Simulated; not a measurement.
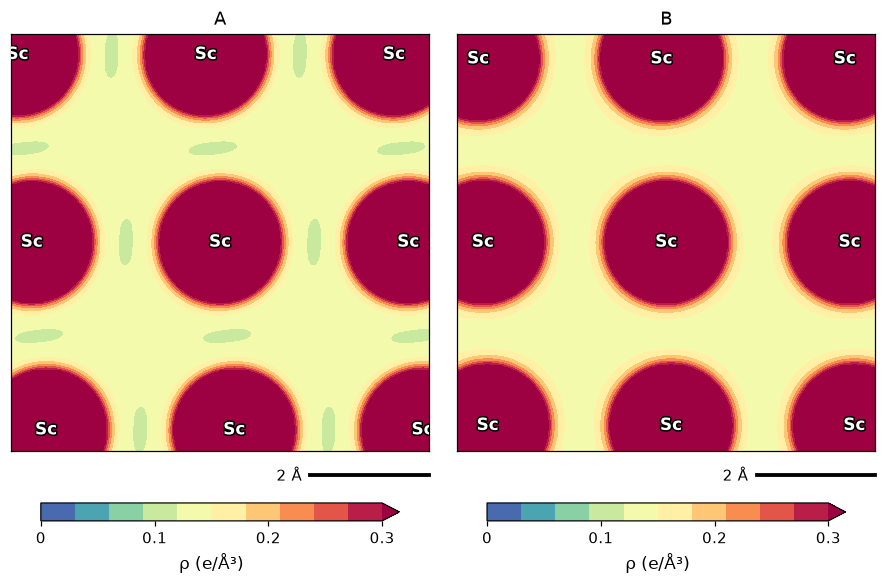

Sc. The valence charge density (pseudo) of two cells that differ in size and shape, on the (011) plane of each (indices in the axes of the calculation cell), at one length scale and on one colour scale; one has 21.1 and the other 23.4 Å³ an atom.

Space group I4/mmm; computed without spin polarisation.

Level of theory: DFT r2SCAN, scalar-relativistic, plane waves, PAW.

Core electrons are frozen (PAW), and the valence fields are smoothed inside the atomic spheres.

The larger cell:

```cif
data_structure
_symmetry_space_group_name_H-M 'P 1'
_symmetry_Int_Tables_number 1
_cell_length_a 3.1731
_cell_length_b 3.1731
_cell_length_c 3.2912
_cell_angle_alpha 58.761
_cell_angle_beta 58.761
_cell_angle_gamma 62.479
_cell_volume 23.37
loop_
_atom_site_label
_atom_site_type_symbol
_atom_site_fract_x
_atom_site_fract_y
_atom_site_fract_z
_atom_site_occupancy
Sc1 Sc 0.00000 0.00000 0.00000 1
```

The smaller cell: a = 3.091 Å, b = 3.091 Å, c = 3.131 Å, α = 59.57°, β = 59.57°, γ = 60.86°.

**Which panel shows the smaller cell, and what does the compression change?**

Panel B is the smaller cell, by 10 % in volume. From the larger cell to the smaller, the shortest Sc–Sc contact goes from 3.17 to 3.09 Å, and the density at its midpoint from 0.12 to 0.13 e/Å³; the pressure goes from 4.1 to 11 GPa.

Time and hardware: of two timed runs behind this (r2SCAN single point), the shorter needed 11 s of wall time and the longer 13 s, on one thread of Arm Neoverse V2. Launch command: `dft run input.yaml --threads 1 --pin off --max-ram 2560MiB --backend cpu --events-out ev --progress --plain --runs-dir out`. The hosts were shared with other jobs. The program was a development build.
